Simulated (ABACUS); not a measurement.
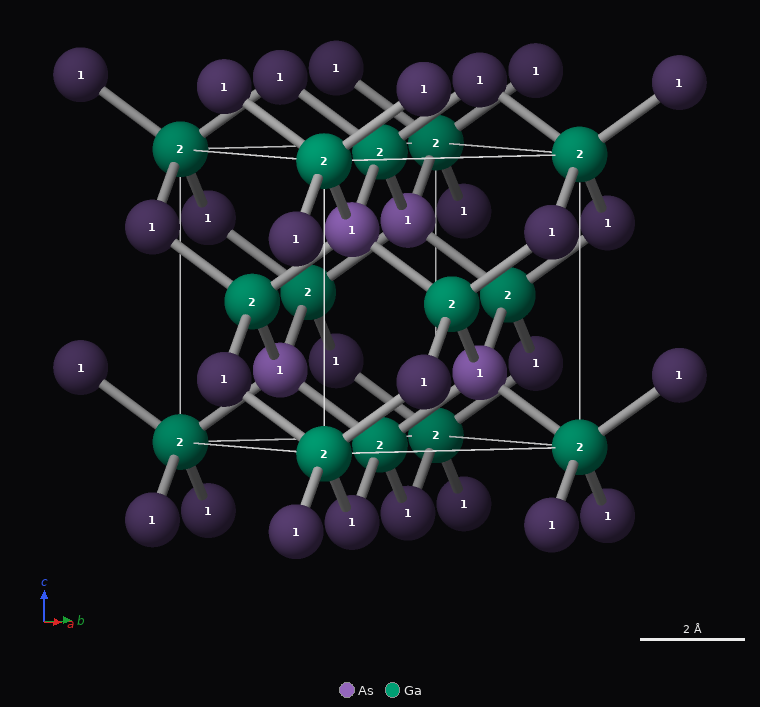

Fig. 1: The structure as given in the input (ball-and-stick view of the cell 4 times as large as that of the calculation, set on its symmetry axes, seen at an oblique angle; neighbours outside the cell are drawn fainter; atoms are numbered from 1 in the order of the input).

Run report: GaAs, geometry relaxation (part 1 of 3)

- system: GaAs (F-43m, 2 atoms in the cell)
- method: Kohn-Sham DFT of a periodic cell, PBE, PseudoDojo NC SR 0.5 PBE stringent, no spin polarisation (ABACUS 3.10.1)

The structure derives from an entry of the Crystallography Open Database.

The program's output
```
ABACUS v3.10.1

               Atomic-orbital Based Ab-initio Computation at UStc

 ------------------------------------------------------------------------------------

 READING GENERAL INFORMATION
                           global_out_dir = OUT.GaAs/
                           global_in_card = INPUT
                               pseudo_dir = ./
                              orbital_dir = ./
                                    DSIZE = 4
                                    GSIZE = 1

 READING UNITCELL INFORMATION
                                    ntype = 2
                  lattice constant (Bohr) = 1.88973
              lattice constant (Angstrom) = 1

 READING ATOM TYPE 1
                               atom label = As
                      L=0, number of zeta = 3
                      L=1, number of zeta = 3
                      L=2, number of zeta = 2
             number of atom for this type = 1

 READING ATOM TYPE 2
                               atom label = Ga
                      L=0, number of zeta = 3
                      L=1, number of zeta = 3
                      L=2, number of zeta = 2
             number of atom for this type = 1

                        TOTAL ATOM NUMBER = 2
DIRECT COORDINATES
    atom                   x                   y                   z     mag                  vx                  vy                  vz
taud_As1            0.7500000000        0.7500000000        0.7500000000  0.0000        0.0000000000        0.0000000000        0.0000000000
taud_Ga1            0.0000000000        0.0000000000        0.0000000000  0.0000        0.0000000000        0.0000000000        0.0000000000

                          Volume (Bohr^3) = 324.022
                             Volume (A^3) = 48.0151

 Lattice vectors: (Cartesian coordinate: in unit of a_0)
                   +0             +2.8848             +2.8848
              +2.8848                  -0             +2.8848
              +2.8848             +2.8848                  -0
 Reciprocal vectors: (Cartesian coordinate: in unit of 2 pi/a_0)
            -0.173322           +0.173322           +0.173322
            +0.173322           -0.173322           +0.173322
            +0.173322           +0.173322           -0.173322
 The esolver type has been set to : ksdft_lcao

                PAO radial cut off (Bohr) = 10

 Read in pseudopotential file is As.upf
                     pseudopotential type = NC
          exchange-correlation functional = PBE
                 nonlocal core correction = 1
                        valence electrons = 23
                                     lmax = 2
                           number of zeta = 5
                     number of projectors = 6
                           L of projector = 0
                           L of projector = 0
                           L of projector = 1
                           L of projector = 1
                           L of projector = 2
                           L of projector = 2
                PAO radial cut off (Bohr) = 10

 Read in pseudopotential file is Ga.upf
                     pseudopotential type = NC
          exchange-correlation functional = PBE
                 nonlocal core correction = 1
                        valence electrons = 21
                                     lmax = 2
                           number of zeta = 5
                     number of projectors = 6
                           L of projector = 0
                           L of projector = 0
                           L of projector = 1
                           L of projector = 1
                           L of projector = 2
                           L of projector = 2
     initial pseudo atomic orbital number = 26

 SETUP THE ELECTRONS NUMBER
            electron number of element As = 23
      total electron number of element As = 23
            electron number of element Ga = 21
      total electron number of element Ga = 21
            AUTOSET number of electrons:  = 44
                           occupied bands = 22
                                   NLOCAL = 44
                                   NBANDS = 27
                                   NBANDS = 27
                                   NLOCAL = 44

%%%%%%%%%%%%%%%%%%%%%%%%%%%%%%%%%%%%%%%%%%%%%%%%%%%%%%%%%%%%%%%%%%%%%%%%%%%%%%%%%%%%%%%%%%%%%%%%%%%%%%%%%%
 Warning: the number of valence electrons in pseudopotential > 5 for As: [Ar] 3d10 4s2 4p3
 Warning: the number of valence electrons in pseudopotential > 3 for Ga: [Ar] 3d10 4s2 4p1
 Pseudopotentials with additional electrons can yield (more) accurate outcomes, but may be less efficient.
 If you're confident that your chosen pseudopotential is appropriate, you can safely ignore this warning.
%%%%%%%%%%%%%%%%%%%%%%%%%%%%%%%%%%%%%%%%%%%%%%%%%%%%%%%%%%%%%%%%%%%%%%%%%%%%%%%%%%%%%%%%%%%%%%%%%%%%%%%%%%

 SETUP THE PLANE WAVE BASIS
 energy cutoff for charge/potential (unit:Ry) = 456
            fft grid for charge/potential = [ 54, 54, 54 ]
                        fft grid division = [ 2, 2, 2 ]
        big fft grid for charge/potential = [ 27, 27, 27 ]
                                     nbxx = 5103
                                     nrxx = 40824

 SETUP PLANE WAVES FOR CHARGE/POTENTIAL
                    number of plane waves = 53377
                         number of sticks = 1879

 PARALLEL PW FOR CHARGE/POTENTIAL
     PROC   COLUMNS(POT)             PW
        1            470          13345
        2            470          13345
        3            469          13342
        4            470          13345
 --------------- sum -------------------
        4           1879          53377
                            number of |g| = 458
                                  max |g| = 41.1856
                                  min |g| = 0.0901216

----------- Double Check Mixing Parameters Begin ------------
mixing_type: broyden
mixing_beta: 0.7
mixing_gg0: 1
mixing_gg0_min: 0.1
mixing_ndim: 8
----------- Double Check Mixing Parameters End ------------

 LATTICE VECTORS: (CARTESIAN COORDINATE: IN UNIT OF A0)
                   +0             +2.8848             +2.8848
              +2.8848                  -0             +2.8848
              +2.8848             +2.8848                  -0
                       right hand lattice = 1
                                   NORM_A = 4.07973
                                   NORM_B = 4.07973
                                   NORM_C = 4.07973
                           ALPHA (DEGREE) = 60
                           BETA  (DEGREE) = 60
                           GAMMA (DEGREE) = 60

 The lattice vectors have been changed (STRU_SIMPLE.cif)

(for optimal symmetric configuration:)
                             BRAVAIS TYPE = 3
                     BRAVAIS LATTICE NAME = 03. Cubic F (face-centered)
                                    ibrav = 3
                                    IBRAV = 3
                                  BRAVAIS = FACE CENTERED CUBIC
                       LATTICE CONSTANT A = 5.76961
Original cell was already a primitive cell.
                        ROTATION MATRICES = 48
              PURE POINT GROUP OPERATIONS = 24
                   SPACE GROUP OPERATIONS = 24
                                       C2 = 3
                                       C3 = 8
                                       C4 = 0
                                       C6 = 0
                                       S1 = 6
                                       S3 = 0
                                       S4 = 6
                                       S6 = 0
                              POINT GROUP = T_d
                                       C2 = 3
                                       C3 = 8
                                       C4 = 0
                                       C6 = 0
                                       S1 = 6
                                       S3 = 0
                                       S4 = 6
                                       S6 = 0
               POINT GROUP IN SPACE GROUP = T_d

 SETUP K-POINTS
                                    nspin = 1
                   Input type of k points = Monkhorst-Pack(Gamma)
                                   nkstot = 343
                       right hand lattice = 1
(for reciprocal lattice: )
                             BRAVAIS TYPE = 2
                     BRAVAIS LATTICE NAME = 02. Cubic I (body-centered)
                                    ibrav = 2
                       right hand lattice = 1
(for k-lattice: )
                             BRAVAIS TYPE = 2
                     BRAVAIS LATTICE NAME = 02. Cubic I (body-centered)
                                    ibrav = 2
                       right hand lattice = 1
                        ROTATION MATRICES = 48
                               nkstot_ibz = 20
K-POINTS REDUCTION ACCORDING TO SYMMETRY
     IBZ    DIRECT_X    DIRECT_Y    DIRECT_Z  WEIGHT  ibz2bz
       1  0.00000000  0.00000000  0.00000000  0.0029       0
       2  0.14285714  0.14285714  0.14285714  0.0233       1
       3  0.28571429  0.28571429  0.28571429  0.0233       2
       4  0.42857143  0.42857143  0.42857143  0.0233       3
       5  0.14285714  0.14285714  0.00000000  0.0175       8
       6  0.28571429  0.14285714  0.28571429  0.0700       9
       7  0.42857143  0.28571429  0.42857143  0.0700      10
       8 -0.42857143  0.42857143  0.42857143  0.0700      11
       9  0.42857143  0.28571429  0.28571429  0.0700      12
      10  0.28571429  0.14285714  0.14285714  0.0350      13
      11  0.28571429  0.28571429  0.00000000  0.0175      16
      12  0.42857143  0.42857143  0.14285714  0.0700      17
      13 -0.28571429  0.42857143  0.42857143  0.0700      18
      14 -0.42857143  0.28571429  0.28571429  0.0350      19
      15  0.42857143  0.42857143  0.00000000  0.0175      24
      16 -0.14285714  0.42857143  0.42857143  0.0350      25
      17  0.42857143  0.28571429  0.14285714  0.0700      66
      18 -0.42857143  0.42857143  0.28571429  0.1399      67
      19 -0.42857143  0.42857143  0.14285714  0.0700      74
      20 -0.28571429  0.42857143  0.28571429  0.0700      75

                               nkstot now = 20
[... K-POINTS DIRECT COORDINATES: 20 rows ...]

           k-point number in this process = 20
       minimum distributed K point number = 20
[... stars of the k points ...]

[... K-POINTS CARTESIAN COORDINATES: 20 rows ...]

[... K-POINTS DIRECT COORDINATES: 20 rows ...]

 SETUP PLANE WAVES FOR WAVE FUNCTIONS
     energy cutoff for wavefunc (unit:Ry) = 114
              fft grid for wave functions = [ 54, 54, 54 ]
                    number of plane waves = 8363
                         number of sticks = 547

 PARALLEL PW FOR WAVE FUNCTIONS
     PROC   COLUMNS(POT)             PW
        1            136           2090
        2            137           2091
        3            137           2091
        4            137           2091
 --------------- sum -------------------
        4            547           8363

 SET NONLOCAL PSEUDOPOTENTIAL PROJECTORS
 SET NONLOCAL PSEUDOPOTENTIAL PROJECTORS
 max number of nonlocal projetors among all species is 6

 -------------------------------------------
 SELF-CONSISTENT
 -------------------------------------------

 SETUP SEARCHING RADIUS FOR PROGRAM TO SEARCH ADJACENT ATOMS
                  longest orb rcut (Bohr) = 8
   longest nonlocal projector rcut (Bohr) = 1.62
                     search radius (Bohr) = 19.2
              searching radius is (Bohr)) = 19.2
         searching radius unit is (Bohr)) = 1.89
                         PeriodicBoundary = 1
                        Radius(unit:lat0) = 10.2
                                   glayer = [ 5, 5, 5 ]
                             glayer_minus = [ 4, 4, 4 ]

Find the coordinate range of the input atom(unit:lat0).
                                  min_tau = [ -23.1, -23.1, -23.1 ]
                                  max_tau = [ 27.4, 27.4, 27.4 ]
                                BoxNumber = [ 9, 9, 9 ]

 SETUP EXTENDED REAL SPACE GRID FOR GRID INTEGRATION
                          real space grid = [ 54, 54, 54 ]
                 big cell numbers in grid = [ 27, 27, 27 ]
             meshcell numbers in big cell = [ 2, 2, 2 ]
                        extended fft grid = [ 35, 35, 35 ]
                dimension of extened grid = [ 98, 98, 98 ]
                            UnitCellTotal = 125
              Atom number in sub-FFT-grid = 2
    Local orbitals number in sub-FFT-grid = 44
                                ParaV.nnr = 32670
                                 init_chg = atomic

 LCAO ALGORITHM --------------- ION=   1  ELEC=   1--------------------------------

 Density error is 0.0237950832354
----------------------------------------------------------
     Energy           Rydberg                 eV
----------------------------------------------------------
 E_KohnSham     -1107.1950253561     -15064.1611420973
 E_Harris       -1107.3217464373     -15065.8852708582
 E_Fermi        0.6384219412         8.6861761290
----------------------------------------------------------

 LCAO ALGORITHM --------------- ION=   1  ELEC=   2--------------------------------

 Density error is 0.00843612147096
----------------------------------------------------------
     Energy           Rydberg                 eV
----------------------------------------------------------
 E_KohnSham     -1107.2026427921     -15064.2647826312
 E_Harris       -1106.8450144523     -15059.3989994437
 E_Fermi        0.6578289600         8.9502221651
----------------------------------------------------------

 LCAO ALGORITHM --------------- ION=   1  ELEC=   3--------------------------------
```
